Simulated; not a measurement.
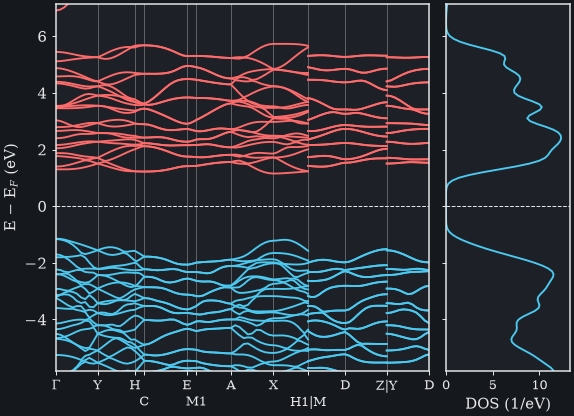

Band structure and density of states of TiO₂, space group P2_1/c (No. 14), 12 atoms in the cell (a = 4.81 Å, b = 4.87 Å, c = 5.04 Å, α = 90.00°, β = 99.86°, γ = 90.00°). Level of theory: PBE, built-in PAW, no spin polarisation, no spin-orbit coupling, 5×5×5 k mesh, 420 eV cutoff, Fermi-Dirac smearing of 0.05 eV. Energies are counted from the Fermi level. The DOS curve is built from the levels of the k mesh with Gaussians 0.55 eV wide, which also blur the band edges; ripples of that width can come from the mesh.

The bands leave a gap. The gap along this path is 2.30 eV, from the valence-band top at Γ to the conduction-band bottom at X; the smallest direct gap, between X and H1, is only slightly larger at 2.35 eV. At C the lowest conduction band lies only 0.07 eV higher. At X the top valence band lies only 0.07 eV lower. The top valence level at Γ is a single band, not degenerate (spin aside). The next level lies only 0.01 eV lower. The top valence band spans 0.9 eV and the lowest conduction band 0.5 eV. The direct gaps are 3.06 eV at Y, 3.42 eV at M1 and 3.00 eV at C.

LDA, GGA and most meta-GGA functionals understate gaps. The cell is at 4 GPa in this functional. The usual form of TiO2 is rutile or anatase. In reduced coordinates of the cell that was run, Y is (0, 0, 0.5), H is (−0.431, 0, 0.577), C is (−0.5, 0, 0.5), E is (−0.5, 0.5, 0.5), M1 is (−0.569, 0.5, 0.423), A is (−0.5, 0.5, 0), X is (−0.5, 0, 0), H1 is (−0.569, 0, 0.423), M is (−0.431, 0.5, 0.577), D is (0, 0.5, 0.5) and Z is (0, 0.5, 0).

Time and hardware: a run of the PBE band structure behind this (12 atoms in its input) took 4.3 s (wall time) on 4 threads of AMD EPYC 9R45 (Zen 5), with a peak memory of 0.86 GiB. Launch command: `dft run input.yaml --threads 4 --pin off --max-ram 11264MiB --backend cpu --events-out ev --progress --plain --runs-dir out`. The host was shared, and the program was a development build.
